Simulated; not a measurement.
## Electronic structure of ZrP₂O₇ in real space

Input file:

```
crystal:
  lattice:
    - [8.4764592175, 0.0, 0.0]
    - [0.0, 8.4764592175, 0.0]
    - [0.0, 0.0, 8.4764592175]
  atoms:
    - { symbol: Zr, position: [0.0, 0.5, 0.5] }
    - { symbol: Zr, position: [0.5, 0.5, 0.0] }
    - { symbol: Zr, position: [0.5, 0.0, 0.5] }
    - { symbol: Zr, position: [0.0, 0.0, 0.0] }
    - { symbol: P, position: [0.3924388643, 0.1075611357, 0.8924388643] }
    - { symbol: P, position: [0.1075611357, 0.8924388643, 0.3924388643] }
    - { symbol: P, position: [0.8924388643, 0.3924388643, 0.1075611357] }
    - { symbol: P, position: [0.6075611357, 0.6075611357, 0.6075611357] }
    - { symbol: P, position: [0.6075611357, 0.8924388643, 0.1075611357] }
    - { symbol: P, position: [0.8924388643, 0.1075611357, 0.6075611357] }
    - { symbol: P, position: [0.1075611357, 0.6075611357, 0.8924388643] }
    - { symbol: P, position: [0.3924388643, 0.3924388643, 0.3924388643] }
    - { symbol: O, position: [0.5, 0.0, 0.0] }
    - { symbol: O, position: [0.0, 0.0, 0.5] }
    - { symbol: O, position: [0.0, 0.5, 0.0] }
    - { symbol: O, position: [0.5, 0.5, 0.5] }
    - { symbol: O, position: [0.9422914473, 0.2230120037, 0.0777327724] }
    - { symbol: O, position: [0.4422914473, 0.2769879963, 0.9222672276] }
    - { symbol: O, position: [0.0577085527, 0.7230120037, 0.4222672276] }
    - { symbol: O, position: [0.2769879963, 0.9222672276, 0.4422914473] }
    - { symbol: O, position: [0.4222672276, 0.0577085527, 0.7230120037] }
    - { symbol: O, position: [0.9222672276, 0.4422914473, 0.2769879963] }
    - { symbol: O, position: [0.2230120037, 0.0777327724, 0.9422914473] }
    - { symbol: O, position: [0.0777327724, 0.9422914473, 0.2230120037] }
    - { symbol: O, position: [0.4422914473, 0.2230120037, 0.4222672276] }
    - { symbol: O, position: [0.4222672276, 0.4422914473, 0.2230120037] }
    - { symbol: O, position: [0.2230120037, 0.4222672276, 0.4422914473] }
    - { symbol: O, position: [0.2769879963, 0.5777327724, 0.9422914473] }
    - { symbol: O, position: [0.9222672276, 0.0577085527, 0.7769879963] }
    - { symbol: O, position: [0.7769879963, 0.9222672276, 0.0577085527] }
    - { symbol: O, position: [0.0777327724, 0.5577085527, 0.7230120037] }
    - { symbol: O, position: [0.5777327724, 0.9422914473, 0.2769879963] }
    - { symbol: O, position: [0.7230120037, 0.0777327724, 0.5577085527] }
    - { symbol: O, position: [0.9422914473, 0.2769879963, 0.5777327724] }
    - { symbol: O, position: [0.5577085527, 0.7230120037, 0.0777327724] }
    - { symbol: O, position: [0.0577085527, 0.7769879963, 0.9222672276] }
    - { symbol: O, position: [0.5577085527, 0.7769879963, 0.5777327724] }
    - { symbol: O, position: [0.5777327724, 0.5577085527, 0.7769879963] }
    - { symbol: O, position: [0.7769879963, 0.5777327724, 0.5577085527] }
    - { symbol: O, position: [0.7230120037, 0.4222672276, 0.0577085527] }
basis:
  ecutwfc: 420
kpoints:
  mp_grid: { grid: [4, 4, 4] }
hamiltonian:
  xc: pbesol
scf:
  occupations: { method: gaussian, width: 0.02 }
output:
  forces: true
  stress: true
  eigenvalues: true
  write_density: true
  write_potential: true
  elf: true
  volumetric_format: npy
relax:
  adjacent_minimum: "off"
  f_tol: 0.005
  max_steps: 80
  cell: { stress_tol: 0.05 }
```

Command:

```sh
dft run input.yaml --threads 8 --pin off --max-ram 22528MiB --backend cpu --events-out ev --progress --plain --runs-dir out
```

Below, planes, directions and counts refer to the conventional cell (a = 8.48 Å, b = 8.48 Å, c = 8.48 Å, α = 90.00°, β = 90.00°, γ = 90.00°).

Space group Pa-3; a cell that goes back to a database of computed crystals (as listed there, or changed since), not necessarily the ambient phase.

All numbers below come from an electronic-structure code, DFT PBEsol, scalar-relativistic, plane waves, PAW.

The density is the valence pseudo-density of a PAW calculation; it isn't the true density close to the nuclei.

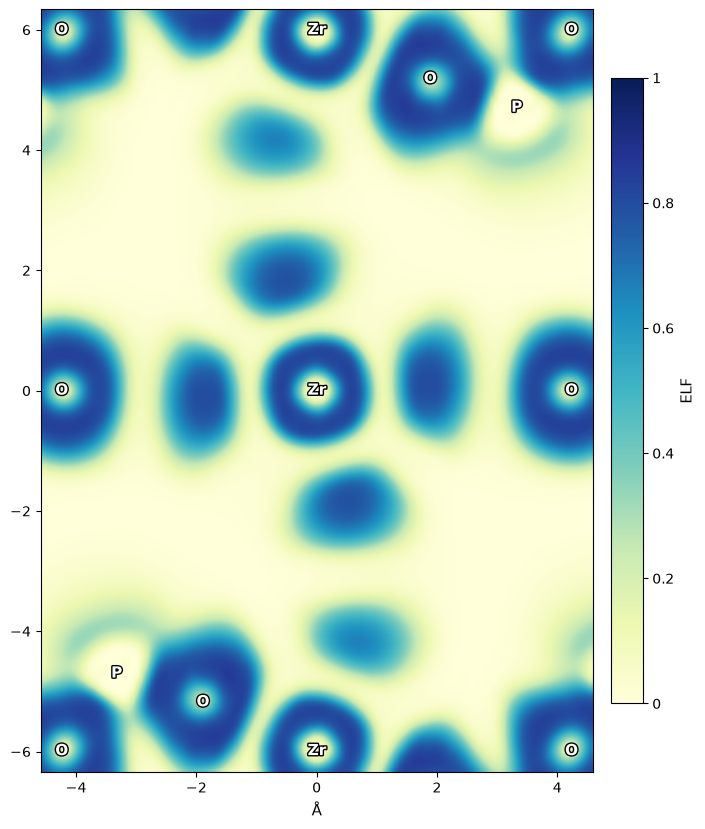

Figure 1. ELF on the (101) plane of the conventional cell.

Read the bonding off the picture.

Answer. The plane passes through Zr, P and O nuclei. Atoms just off the plane (O, 0.8 Å away) can leave unmarked features too. P–O (1.52 Å): the ELF peaks at about 0.85 between the atoms: a polar covalent bond. Zr–O (2.06 Å): the ELF peaks at about 0.85 in the valence shell of O, 0.6 Å from its nucleus, and drops to about 0.15 between the two atoms; no localised pair shows between them. P–O (1.58 Å): the ELF peaks at about 0.85 between the atoms (a polar covalent bond). The ELF also peaks beside O, away from the bonds: lone-pair regions. The features right at Zr lie inside the PAW spheres, where the map follows smoothed inner orbitals and isn't to be read closely.

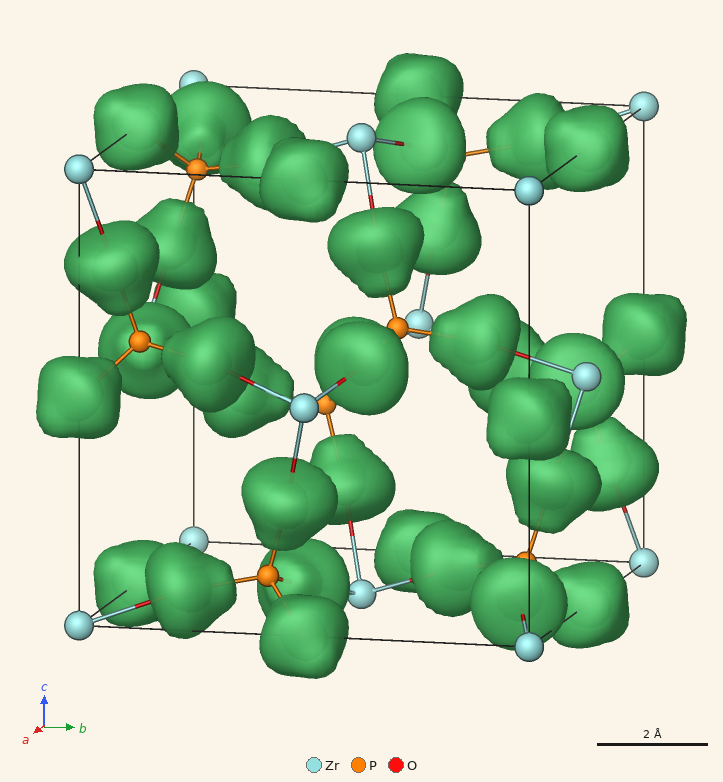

Figure 2. Isosurface of the ELF at 0.75 (green), seen slightly off an axis. Core shells and regions of very low density are left out. Sticks mark near contacts.

Identify the bonds, lone pairs and shells in this picture.

Answer. The surface consists of 28 regions on O in which the atom's valence shell and bonds are merged, counted in one cell of 40 atoms. Any copies at cell faces, edges or corners count once.

Does the calculation make it a metal, or give it a gap?

Answer. It is gapped, with a Kohn–Sham gap of 4.7 eV at the computed k-points (the band edges may lie off the mesh, which would make the gap smaller).

Cost: a run of the PBEsol cell relaxation behind this (40 atoms in its input) took 1.7 min of wall time on 8 threads of AMD EPYC 7R43 (Zen 3), with a peak memory of 4.3 GiB. The host was shared with other jobs. The program was a development build.
